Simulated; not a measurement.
A structure file:

```
CELL_PARAMETERS angstrom
3.25488 -0.06389 0.02498
-0.06389 3.26725 -0.00268
0.02498 -0.00268 3.22671
ATOMIC_POSITIONS crystal
W 0.00000 0.00000 0.00000
W 0.50000 0.50000 0.50000
```

Q: Before looking at a picture, describe the arrangement of atoms.

A: The element is tungsten. Strictly the space group is P-1 (No. 2, within 0.01 Å). It is a distorted form of a body-centred cubic structure, space group Im-3m (No. 229) within 0.25 Å: body-centred cubic (W type). The cell holds two atoms. W is linked to eight W in a cubic arrangement at 2.76 to 2.87 Å. Some metal-metal contacts may not be counted. The bonds build a three-dimensional framework.

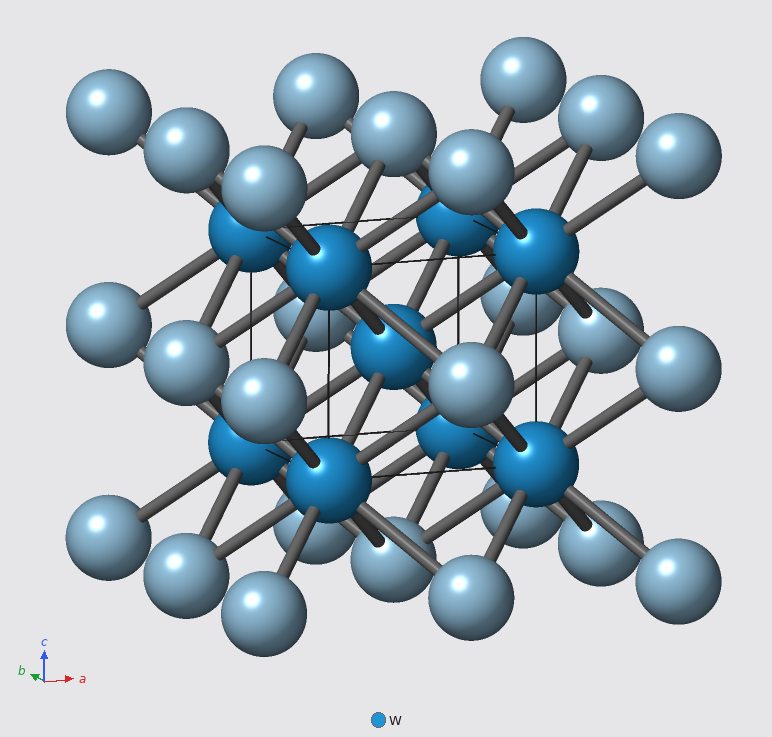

Drawn in the ball-and-stick manner and seen slightly off an axis. Lines trace the edges of the drawn cell (a repeat of the simulation cell). Every bond is drawn to its end, so some atoms lie outside the box, in fainter colours.

Starting structure: a measured structure from the Crystallography Open Database. The cell was then strained or its atoms displaced on purpose. It went into a calculation with the program.

At this level of theory the cell isn't at rest (stretched, at -16 GPa), so its distances can differ from those at equilibrium, the more so the softer the solid.

Cost: the PBE single point behind this took 45 s of wall time on one thread (processor not recorded). The command was `dft run input.yaml --threads 1 --pin off --max-ram 1331MiB --backend cpu --events-out ev --progress --plain --runs-dir out`. The program was a development build.
